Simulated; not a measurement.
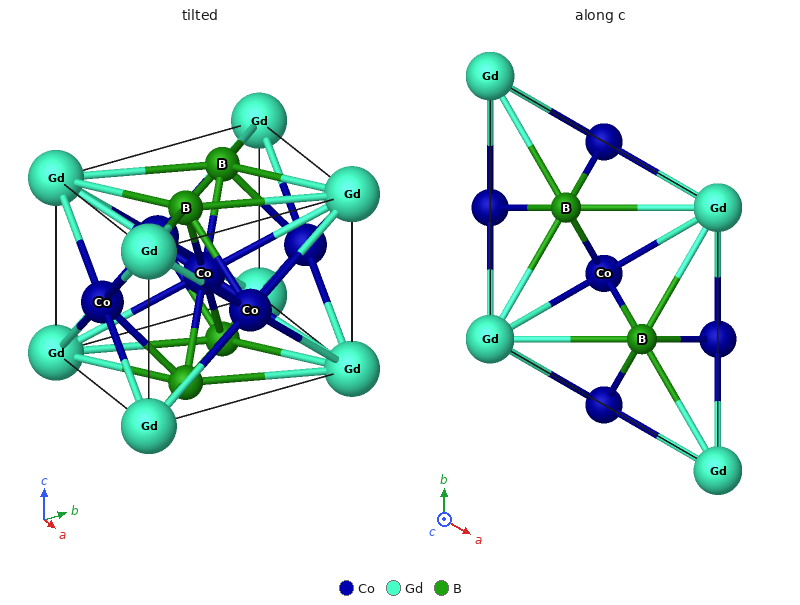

A ball-and-stick rendering, viewed slightly off an axis and along the c axis. The wireframe shows the conventional unit cell. Cell: a = 5.11 Å, b = 5.11 Å, c = 3.05 Å, α = 90.00°, β = 90.00°, γ = 120.00°.

The model is a structure as deposited in the Crystallography Open Database, scaled to 103.3 % of the listed volume; its atoms and cell weren't optimised. It was the input of a calculation with the program.

### Characterise what is shown.

Chemical formula GdCo3B2. The structure has P6/mmm (No. 191) symmetry and a primitive hexagonal lattice. Type of structure: CeCo₃B₂ type. There are 6 atoms in the cell: 1 Gd, 3 Co, 2 B. Each Gd has twelve Co and six B (about 3.0 Å to Co, 3.0 Å to B). B bonds to six Co and three Gd (about 2.1 Å to Co, 3.0 Å to Gd). Not all metal-metal contacts are counted. The bonds build a three-dimensional framework.

Computational set-up: unnamed code, DFT, PAW plane waves, r2SCAN, plane waves to 500 eV, a 5×5×8 grid in reciprocal space, Fermi-Dirac smearing of 0.032 eV, collinear spins.

### Which atoms carry magnetic moments in this run, and how do they order?

The state reached is ferrimagnetic. Sizes: Gd 7.1 μB and Co 0.7 to 0.8 μB; net moment 6.5 μB in the run's cell of 6 atoms.

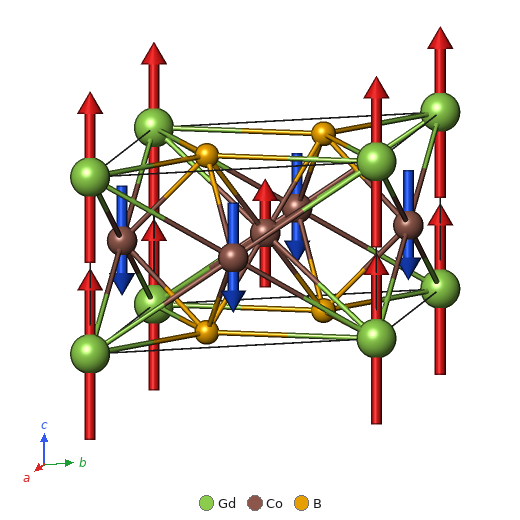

Site moments above 0.25 μB as arrows, small induced ones on non-metal atoms left out (red along the largest or up, blue against, purple across). The run's cell of 6 atoms is drawn.

### Does it come out as a metal, or with a gap?

A metal: bands cross the Fermi level.

### How are the electrons shared out in a Bader analysis?

Gd +1.49 e; Co -0.13 e; B -0.54 e.

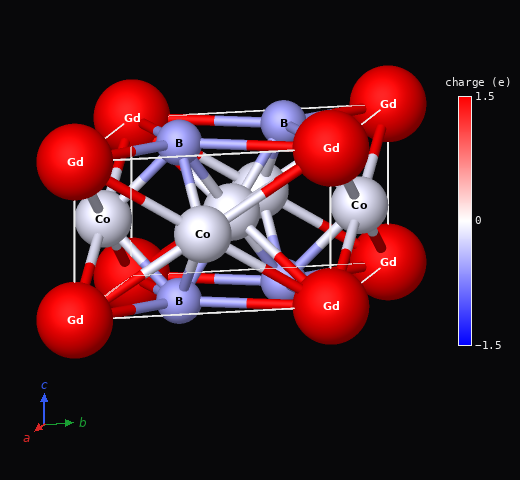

The atoms coloured by those charges. The run's cell of 6 atoms is drawn.

### Can this geometry be taken as optimised?

No. The largest force is 0.01 eV/Å. The pressure is -10.3 GPa, so the cell would contract.

The run behind this (6 atoms in its input) took 8.2 min of wall time on one thread (processor not recorded). The program was a development build.
